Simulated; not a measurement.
```xyz
9
Lattice="3.6102 0.0000 0.0000 -1.8051 3.1266 0.0000 0.0000 0.0000 54.9049" Properties=species:S:1:pos:R:3 pbc="T T T"
S     1.8051    1.0422   20.2160
Hf    0.0000    0.0000   21.6748
S     0.0000    2.0844   23.1303
S     1.8051    1.0422   25.9980
Hf    0.0000    0.0000   27.4524
S     0.0000    2.0844   28.9069
S     1.8051    1.0422   31.7745
Hf    0.0000    0.0000   33.2301
S     0.0000    2.0844   34.6889
```

Level of theory: DFT PBE+D3(BJ), scalar-relativistic, plane waves, PAW.

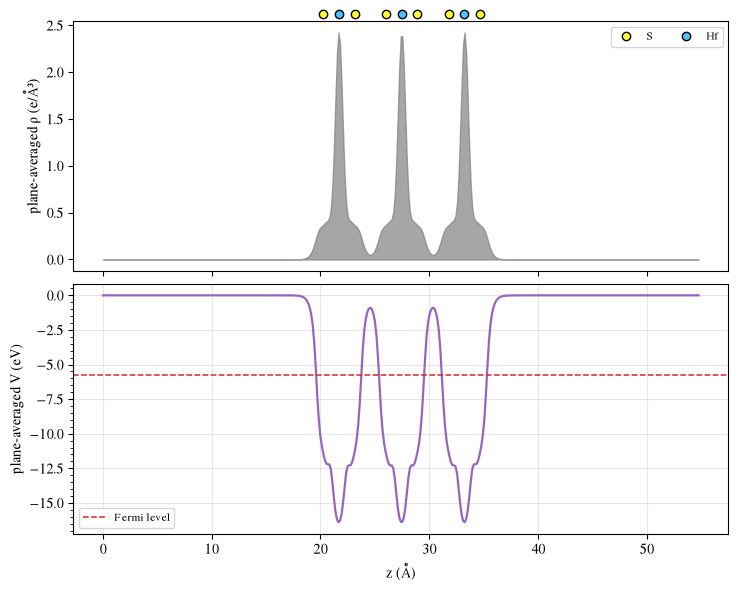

HfS$_{2}$ (slab). Plane average of the electrostatic potential (local pseudopotential plus Hartree) felt by an electron and of the valence pseudo-density across the slab. Circles mark the heights of the atoms.

> How far above the Fermi level of the calculation is the vacuum level?

5.8 eV. The slab has a gap, so where the Fermi level lies in it, or at its edge, is a convention, and this isn't a work function in the metallic sense.

> What are the slab's thickness and the vacuum gap?

The outermost nuclei are 14.5 Å apart, in 9 atomic planes; the rest of the cell's height, 40.4 Å, is vacuum.

Time and hardware: the run behind this (9 atoms in its input) took 32 s (wall time) on 2 threads of Arm Neoverse V2, with a peak memory of 1.2 GiB. Command: `dft run input.yaml --threads 2 --pin off --max-ram 5120MiB --backend cpu --events-out ev --progress --plain --runs-dir out`. The host was shared, and the program was a development build.
